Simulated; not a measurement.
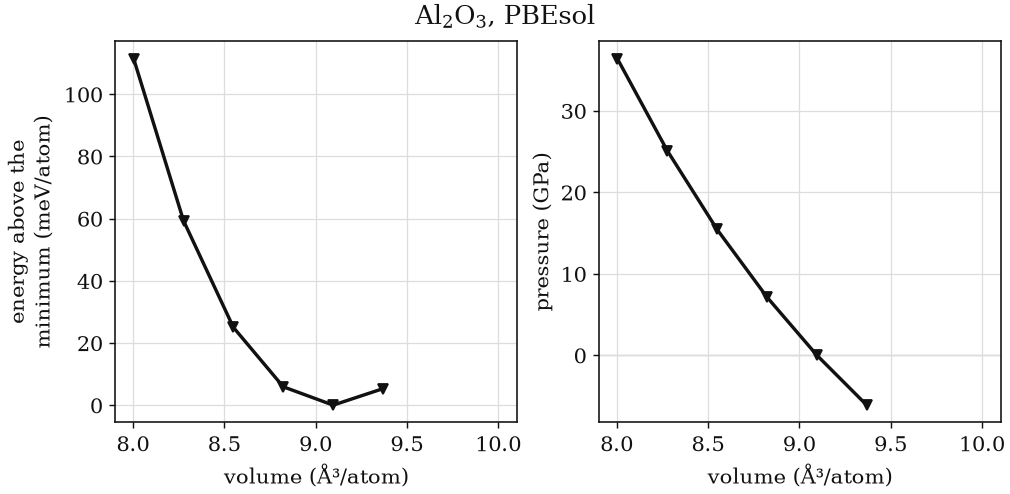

The plot gives the computed energy above the minimum and pressure against volume for Al₂O₃, space group R3m (No. 160).

The given structure:
```yaml
crystal:
  lattice:
    - [1.50784, 0.87055, 5.77441]
    - [-1.50784, 0.87055, 5.77441]
    - [0.00000, -1.74110, 5.77441]
  atoms:
    - { symbol: Al, position: [0.80706, 0.80706, 0.80706] }
    - { symbol: Al, position: [0.30671, 0.30671, 0.30671] }
    - { symbol: O, position: [0.97180, 0.97180, 0.97180] }
    - { symbol: O, position: [0.41788, 0.41788, 0.41788] }
    - { symbol: O, position: [0.19354, 0.19354, 0.19354] }
```

Method: third-order Birch-Murnaghan fit to density functional energies at scaled volumes of the given relaxed cell, shape and atoms relaxed at each volume (as far as symmetry leaves them free); energies count from the fitted minimum; plane waves with PAW datasets, Γ-centred k mesh. Level: PBEsol, no spin polarisation.

wave cutoff 420 eV; k mesh 12×12×12; occupations Gaussian; smearing width 0.02 eV.

The points at volume 9.641 Å³/atom and 10.005 Å³/atom are left out of the plot. What values does the calculation give there?

```json
{"volume (Å³/atom)": "9.641", "energy above the minimum (meV/atom)": "20.3", "pressure (GPa)": "-11.38"}
{"volume (Å³/atom)": "10.005", "energy above the minimum (meV/atom)": "53.0", "pressure (GPa)": "-17.18"}
```

Wall times with 5 atoms in the input, where recorded: PBEsol cell relaxation, 46 s on 4 threads of Arm Neoverse N1; PBEsol fixed-volume relaxation (7 runs), 57 to 97 s each on one thread of Arm Neoverse V1. The times give a sense of scale, and aren't a controlled comparison. The hosts were shared, and the program was a development build.
